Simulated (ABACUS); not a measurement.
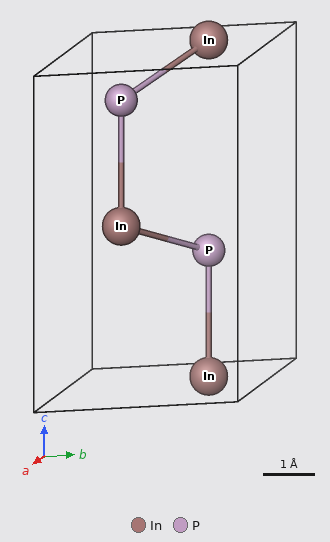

Figure 1. The structure (ball-and-stick view of the cell of the calculation, seen slightly off an axis). Near neighbours in the crystal (not all of them lie inside the picture): In has 4 P at 2.55 to 2.56 Å; P has 4 In at 2.55 to 2.56 Å.

# Run report: InP, band-structure run (part 1 of 2)

System: InP (P6₃mc, 4 atoms in the cell).
Method: Kohn-Sham DFT of a periodic cell, PBE, unnamed-code NC PBE, no spin polarisation (ABACUS 3.10.1).

The structure derives from a Materials Project entry. It belongs to a series of runs on one base structure; here: bands on the converged density.

**Output**
```
ABACUS v3.10.1

               Atomic-orbital Based Ab-initio Computation at UStc

 ------------------------------------------------------------------------------------

 READING GENERAL INFORMATION
                           global_out_dir = OUT.InP/
                           global_in_card = INPUT
                               pseudo_dir = ./
                              orbital_dir = ./
                                    DSIZE = 4
                                    GSIZE = 1

 READING UNITCELL INFORMATION
                                    ntype = 2
                  lattice constant (Bohr) = 1.88973
              lattice constant (Angstrom) = 1

 READING ATOM TYPE 1
                               atom label = In
                      L=0, number of zeta = 2
                      L=1, number of zeta = 2
                      L=2, number of zeta = 2
             number of atom for this type = 2

 READING ATOM TYPE 2
                               atom label = P
                      L=0, number of zeta = 2
                      L=1, number of zeta = 2
                      L=2, number of zeta = 1
             number of atom for this type = 2

                        TOTAL ATOM NUMBER = 4
DIRECT COORDINATES
    atom                   x                   y                   z     mag                  vx                  vy                  vz
taud_In1            0.3333333333        0.6666666667        0.0001962500  0.0000        0.0000000000        0.0000000000        0.0000000000
taud_In2            0.6666666667        0.3333333333        0.5001962500  0.0000        0.0000000000        0.0000000000        0.0000000000
taud_P1            0.3333333333        0.6666666667        0.3748047500  0.0000        0.0000000000        0.0000000000        0.0000000000
taud_P2            0.6666666667        0.3333333333        0.8748047500  0.0000        0.0000000000        0.0000000000        0.0000000000

                          Volume (Bohr^3) = 694.482
                             Volume (A^3) = 102.912

 Lattice vectors: (Cartesian coordinate: in unit of a_0)
             +4.16811                  +0                  +0
             -2.08406            +3.60969                  +0
                   +0                  +0            +6.83999
 Reciprocal vectors: (Cartesian coordinate: in unit of 2 pi/a_0)
            +0.239917           +0.138516                  -0
                   -0           +0.277032                  -0
                   +0                  -0           +0.146199
 The esolver type has been set to : ksdft_lcao

                PAO radial cut off (Bohr) = 10

 Read in pseudopotential file is In.upf
                     pseudopotential type = NC
          exchange-correlation functional = PBE
                 nonlocal core correction = 1
                        valence electrons = 13
                                     lmax = 3
                           number of zeta = 3
                     number of projectors = 7
                           L of projector = 0
                           L of projector = 0
                           L of projector = 1
                           L of projector = 1
                           L of projector = 2
                           L of projector = 2
                           L of projector = 3
                PAO radial cut off (Bohr) = 10

 Read in pseudopotential file is P.upf
                     pseudopotential type = NC
          exchange-correlation functional = PBE
                 nonlocal core correction = 1
                        valence electrons = 5
                                     lmax = 2
                           number of zeta = 2
                     number of projectors = 6
                           L of projector = 0
                           L of projector = 0
                           L of projector = 1
                           L of projector = 1
                           L of projector = 2
                           L of projector = 2
     initial pseudo atomic orbital number = 26

 SETUP THE ELECTRONS NUMBER
            electron number of element In = 13
      total electron number of element In = 26
             electron number of element P = 5
       total electron number of element P = 10
            AUTOSET number of electrons:  = 36
                           occupied bands = 18
                                   NLOCAL = 62
                                   NBANDS = 28
                                   NBANDS = 28
                                   NLOCAL = 62

%%%%%%%%%%%%%%%%%%%%%%%%%%%%%%%%%%%%%%%%%%%%%%%%%%%%%%%%%%%%%%%%%%%%%%%%%%%%%%%%%%%%%%%%%%%%%%%%%%%%%%%%%%
 Warning: the number of valence electrons in pseudopotential > 3 for In: [Kr] 4d10 5s2 5p1
 Pseudopotentials with additional electrons can yield (more) accurate outcomes, but may be less efficient.
 If you're confident that your chosen pseudopotential is appropriate, you can safely ignore this warning.
%%%%%%%%%%%%%%%%%%%%%%%%%%%%%%%%%%%%%%%%%%%%%%%%%%%%%%%%%%%%%%%%%%%%%%%%%%%%%%%%%%%%%%%%%%%%%%%%%%%%%%%%%%

 SETUP THE PLANE WAVE BASIS
 energy cutoff for charge/potential (unit:Ry) = 400
            fft grid for charge/potential = [ 54, 54, 90 ]
                        fft grid division = [ 3, 3, 3 ]
        big fft grid for charge/potential = [ 18, 18, 30 ]
                                     nbxx = 2592
                                     nrxx = 69984

 SETUP PLANE WAVES FOR CHARGE/POTENTIAL
                    number of plane waves = 93677
                         number of sticks = 1723

 PARALLEL PW FOR CHARGE/POTENTIAL
     PROC   COLUMNS(POT)             PW
        1            431          23421
        2            430          23418
        3            431          23419
        4            431          23419
 --------------- sum -------------------
        4           1723          93677
                            number of |g| = 3840
                                  max |g| = 36.1729
                                  min |g| = 0.0767468

----------- Double Check Mixing Parameters Begin ------------
mixing_type: broyden
mixing_beta: 0.7
mixing_gg0: 1
mixing_gg0_min: 0.1
mixing_ndim: 8
----------- Double Check Mixing Parameters End ------------

 SETUP K-POINTS
                                    nspin = 1
                                   nkstot = 93
K-POINTS DIRECT COORDINATES
 KPOINTS    DIRECT_X    DIRECT_Y    DIRECT_Z  WEIGHT
       1  0.00000000  0.00000000  0.00000000  1.0000
       2  0.05000000  0.00000000  0.00000000  1.0000
       3  0.10000000  0.00000000  0.00000000  1.0000
       4  0.15000000  0.00000000  0.00000000  1.0000
       5  0.20000000  0.00000000  0.00000000  1.0000
       6  0.25000000  0.00000000  0.00000000  1.0000
       7  0.30000000  0.00000000  0.00000000  1.0000
       8  0.35000000  0.00000000  0.00000000  1.0000
       9  0.40000000  0.00000000  0.00000000  1.0000
      10  0.45000000  0.00000000  0.00000000  1.0000
      11  0.50000000  0.00000000  0.00000000  1.0000
      12  0.48333333  0.03333333  0.00000000  1.0000
      13  0.46666667  0.06666667  0.00000000  1.0000
      14  0.45000000  0.10000000  0.00000000  1.0000
      15  0.43333333  0.13333333  0.00000000  1.0000
      16  0.41666666  0.16666666  0.00000000  1.0000
      17  0.40000000  0.20000000  0.00000000  1.0000
      18  0.38333333  0.23333333  0.00000000  1.0000
      19  0.36666666  0.26666666  0.00000000  1.0000
      20  0.35000000  0.30000000  0.00000000  1.0000
      21  0.33333333  0.33333333  0.00000000  1.0000
      22  0.30000000  0.30000000  0.00000000  1.0000
      23  0.26666666  0.26666666  0.00000000  1.0000
      24  0.23333333  0.23333333  0.00000000  1.0000
      25  0.20000000  0.20000000  0.00000000  1.0000
      26  0.16666666  0.16666666  0.00000000  1.0000
      27  0.13333333  0.13333333  0.00000000  1.0000
      28  0.10000000  0.10000000  0.00000000  1.0000
      29  0.06666667  0.06666667  0.00000000  1.0000
      30  0.03333333  0.03333333  0.00000000  1.0000
[... 63 further k points ...]

           k-point number in this process = 93
       minimum distributed K point number = 93

[... K-POINTS CARTESIAN COORDINATES: 93 rows ...]

[... K-POINTS DIRECT COORDINATES: 93 rows ...]

 SETUP PLANE WAVES FOR WAVE FUNCTIONS
     energy cutoff for wavefunc (unit:Ry) = 100
              fft grid for wave functions = [ 54, 54, 90 ]
                    number of plane waves = 13945
                         number of sticks = 475

 PARALLEL PW FOR WAVE FUNCTIONS
     PROC   COLUMNS(POT)             PW
        1            119           3489
        2            118           3482
        3            119           3487
        4            119           3487
 --------------- sum -------------------
        4            475          13945

 SET NONLOCAL PSEUDOPOTENTIAL PROJECTORS
 SET NONLOCAL PSEUDOPOTENTIAL PROJECTORS
 max number of nonlocal projetors among all species is 7

 -------------------------------------------
 NONSELF-CONSISTENT
 -------------------------------------------

 SETUP SEARCHING RADIUS FOR PROGRAM TO SEARCH ADJACENT ATOMS
                  longest orb rcut (Bohr) = 8
   longest nonlocal projector rcut (Bohr) = 2.42
                     search radius (Bohr) = 20.8
              searching radius is (Bohr)) = 20.8
         searching radius unit is (Bohr)) = 1.89
                         PeriodicBoundary = 1
                        Radius(unit:lat0) = 11
                                   glayer = [ 5, 5, 3 ]
                             glayer_minus = [ 4, 4, 2 ]

Find the coordinate range of the input atom(unit:lat0).
                                  min_tau = [ -25, -13.2, -13.7 ]
                                  max_tau = [ 27.1, 16.8, 19.7 ]
                                BoxNumber = [ 9, 9, 5 ]

 SETUP EXTENDED REAL SPACE GRID FOR GRID INTEGRATION
                          real space grid = [ 54, 54, 90 ]
                 big cell numbers in grid = [ 18, 18, 30 ]
             meshcell numbers in big cell = [ 3, 3, 3 ]
                        extended fft grid = [ 22, 22, 19 ]
                dimension of extened grid = [ 63, 63, 69 ]
                            UnitCellTotal = 75
              Atom number in sub-FFT-grid = 4
    Local orbitals number in sub-FFT-grid = 62
                                ParaV.nnr = 32217
                                 init_chg = file
 try to read charge from file
 Read in the charge density: OUT.InP//InP-CHARGE-DENSITY.restart

 LCAO ALGORITHM --------------- ION=   1  ELEC=   1--------------------------------
[... levels at 93 k points of this process ...]

 Density error is 0.00000000000
----------------------------------------------------------
     Energy           Rydberg                 eV
----------------------------------------------------------
 E_KohnSham     -293.3725866289      -3991.5388151516
 E_KS(sigma->0) -293.3725851856      -3991.5387955150
 E_Harris       -293.3725866289      -3991.5388151516
 E_band         -7.8954506055        -107.4231165120
 E_one_elec     -101.4089402371      -1379.7394153665
 E_Hartree      74.3816272939        1012.0139577092
 E_xc           -88.3983675923       -1202.7214931532
 E_Ewald        -177.9469032069      -2421.0918250678
 E_entropy(-TS) -0.0000028865        -0.0000392734
 E_descf        0.0000000000         0.0000000000
 E_exx          0.0000000000         0.0000000000
 E_Fermi        0.5422348349         7.3774834087
----------------------------------------------------------

 charge density convergence is achieved
 final etot is -3991.5388152 eV
 EFERMI = 7.3774834087 eV
```

The ABACUS run behind this: 4 atoms in its input, one SCF iteration, on 4 MPI ranks of AMD EPYC 9R45 (Zen 5). Launch command: `OMP_NUM_THREADS=1 mpirun -np 4 abacus > log`.
